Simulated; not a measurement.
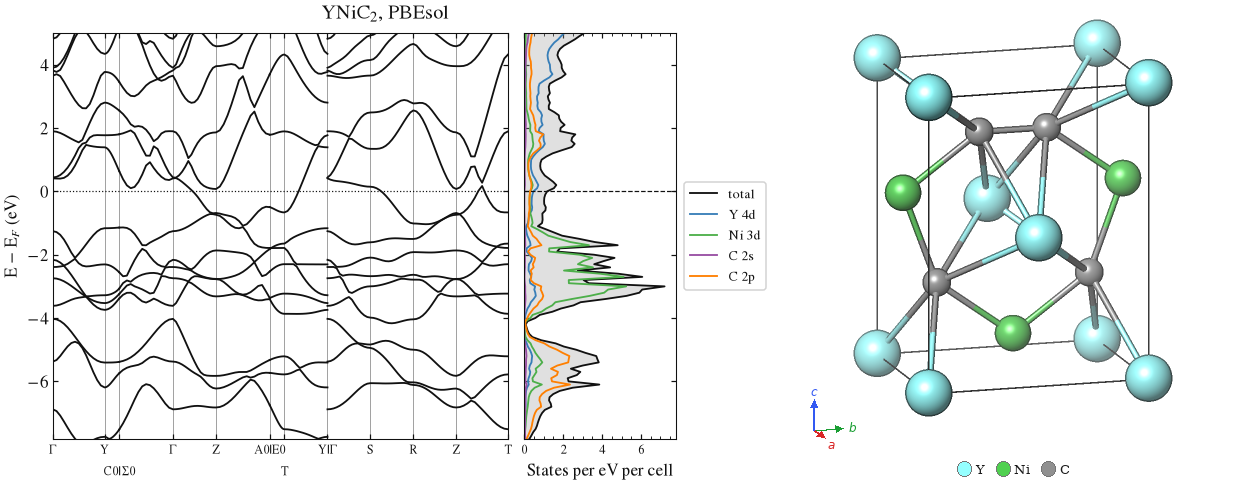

Band structure and density of states, beside the structure. Energies are counted from the Fermi level. The partial curves are projected on Löwdin-orthogonalised atomic shells.

Calculation on YNiC2, space group Amm2 (No. 38), 4 atoms in the cell; a = 3.56 Å, b = 3.72 Å, c = 3.72 Å, α = 74.17°, β = 90.00°, γ = 90.00°.

Computed with an electronic-structure code: DFT PBEsol, scalar-relativistic, plane waves, PAW, no spin polarisation, 12×12×12 k mesh, 420 eV cutoff, Gaussian smearing of 0.1 eV.

**Does this material conduct, going by its bands?**

A metal: 1 band crosses the Fermi level along this path.

**Which states dominate at the Fermi level?**

By projected weight, the states within 0.3 eV of the Fermi level are Y 4d (40 %), Ni 3d (30 %) and C 2p (25 %).

The run has no spin polarisation, so a magnetic state may lie lower.

Run time: a run of the PBEsol single point behind this (4 atoms in its input) took 5.7 min on one thread of Intel Xeon at 2.5 GHz (Skylake/Cascade Lake), with a peak memory of 0.93 GiB. The host was shared with other jobs. The program was a development build.
